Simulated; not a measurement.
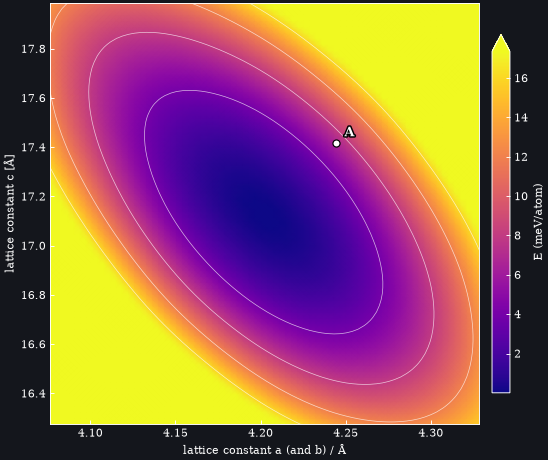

Ge₂Sb₂Te₅ (P-3m1, No. 164; 9 atoms in the cell). The energy is mapped over the lattice constants a and c of the conventional cell. Coordinates scanned: (1) lattice constant a (and b); (2) lattice constant c. Nothing is relaxed (fractional coordinates fixed). The scan uses a 7 × 7 grid. Points are written as (first, second). Energies are in meV/atom, from the lowest grid point. 17 points of the grid have a gap on the k-mesh. All numbers below come from an electronic-structure code, DFT PBEsol, scalar-relativistic, plane waves, PAW. Settings: cutoff 420 eV, k-mesh 9×9×2 in the order of the run's cell vectors, gaussian smearing 0.03 eV, no spin polarisation.

In the figure: a smooth colour map with a few white contour lines, one colour for all values above the top of the scale, the point A. Between grid points the surface is interpolated.

Is A at rest? If not, where is it pushed?

Answer. A, at (4.244 Å, 17.416 Å), is not a stationary point. The computed force is 159 meV/atom for each Å towards smaller values of lattice constant a (and b) and 22 meV/atom for each Å towards smaller values of lattice constant c.

PAW datasets: the set soft_1.

Timing: the run behind this (9 atoms in its input) needed 26 min of wall time on 2 threads of Arm Neoverse N1. Command: `dft run input.yaml --threads 2 --pin off --max-ram 4096MiB --backend cpu --events-out ev --progress --plain --runs-dir out`. The host was shared, so the time is rough. The program was a development build.
